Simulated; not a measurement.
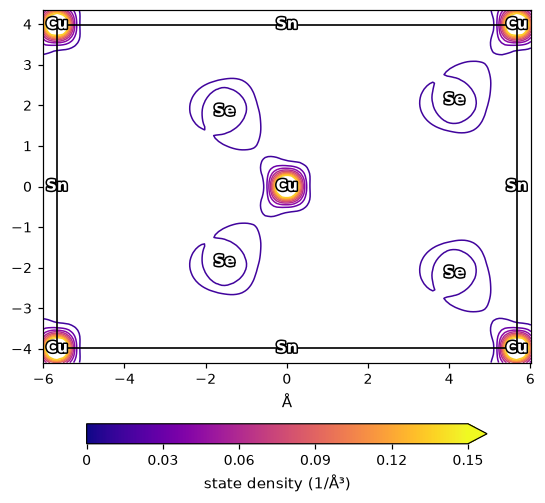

*Cu2NiSnSe4. Density of the Kohn–Sham states from −6.0 to −3.4 eV about the Fermi level (a separate group of bands), scaled to one electron a cell: a map on the (110) plane of the conventional cell.*

Space group I-4; spin-polarised. Net moment 1.7 μB in the 8-atom cell of the calculation; other magnetic orders weren't tried. r2SCAN tends to overestimate the moments of metals. The cell comes from a database of computed structures, not from a measurement.

Method: DFT r2SCAN, scalar-relativistic, plane waves, PAW.

In a PAW calculation such maps are meaningful between the atoms, not at the nuclei.

Question: What is the character of these states?

Answer: Projected on a minimal set of atomic orbitals (Löwdin), they are Se 4p (60 %), Cu 3d (20 %) and Ni 3d (10 %).
- In space (atomic cells sized by Bader volumes) the density divides as Se about 60 %, Cu about 20 %, Ni about 10 % and Sn little.
- The group holds 22 electrons when full, in the cell of the calculation (8 atoms).
- Up and down spins contribute about equally.

Run times: of two timed runs behind this (inputs of 8 atoms), the shorter needed 8.4 min of wall time and the longer 16 min, on 2 threads of Arm Neoverse N1. Launch command: `dft run input.yaml --threads 2 --pin off --max-ram 4096MiB --backend cpu --events-out ev --progress --plain --runs-dir out`. The hosts were shared with other jobs. The program was a development build.
